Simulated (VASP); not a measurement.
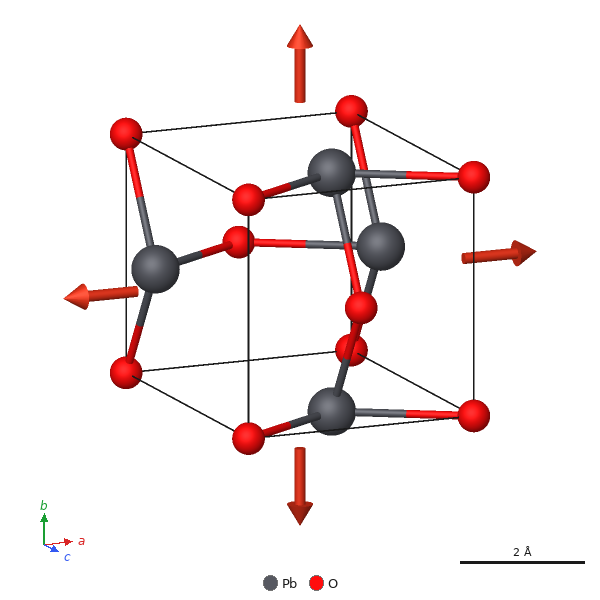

PbO, space group P4/nmm (No. 129). The run's cell of 4 atoms is drawn unstrained, with atoms on its boundary repeated; the arrows mark the Cartesian directions x (along a) and y (along b), along which it is stretched or compressed while the other dimension is held. The atoms were relaxed at each strain. The cell is a structure as deposited in the Crystallography Open Database.

Alike in all runs: VASP 6.6.1; functional PBE; VASP's PAW PBE potentials, release 64 (Pb_d, O); cutoff 520 eV; k mesh 5 × 5 × 5 on the run's cell of 4 atoms; occupations fermi-dirac, width 0.05 eV; no spin polarisation; no spin-orbit coupling. Stress is positive in compression, averaged over the directions named.

| strain (%) | ΔE (meV/atom) | stress along x/y (GPa) | stress across, z (GPa) |
| --- | --- | --- | --- |
| −4 | 67.9 | 10.80 | 4.43 |
| −2 | 25.3 | 6.72 | 3.16 |
| −1 | 10.6 | 4.96 | 2.63 |
| 0 | 0.0 | 3.36 | 2.16 |
| +1 | -7.0 | 1.91 | 1.71 |
| +2 | ? | ? | ? |
| +4 | -8.8 | -1.58 | 0.76 |

Q: How stiff is the crystal along the strain, and what belongs in the row left out?

A: The slope at zero strain is -154 GPa per unit strain, so the relaxed-ion biaxial stiffness at fixed height (C11 + C12 in these axes where the plane is isotropic) is about 150 GPa. The fit puts the stress at +2 % at 0.57 GPa. The run gave 0.65 GPa along, 1.40 GPa across and ΔE = -10.6 meV/atom.

Q: At which strain does the stress along the strained direction vanish?

A: Near +2.5 %: the cell as given is compressed along it at this level of theory (3.4 GPa), so the energy is least there and not at zero.

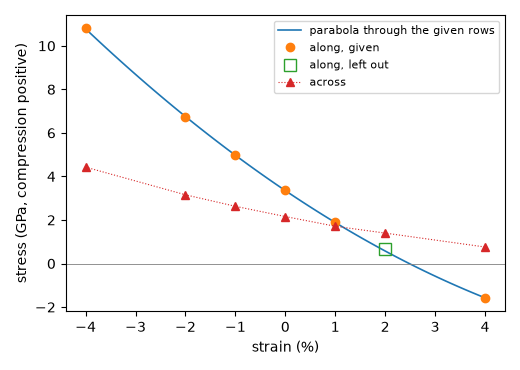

Stress against strain. The gaps aren't listed, since this mesh can miss the band edges.

Caveat: spin-orbit coupling is left out, which matters for Pb, in volumes and forces too.

Run times: 7 timed runs behind this (PBE relaxation; inputs of 4 atoms) took 35 to 61 s of wall time each (median 48 s), on one MPI rank of AMD EPYC 9R14 (Zen 4). Launch command: `mpirun -np 1 vasp_std > vasp.out`. The hosts were shared, so the times are rough.
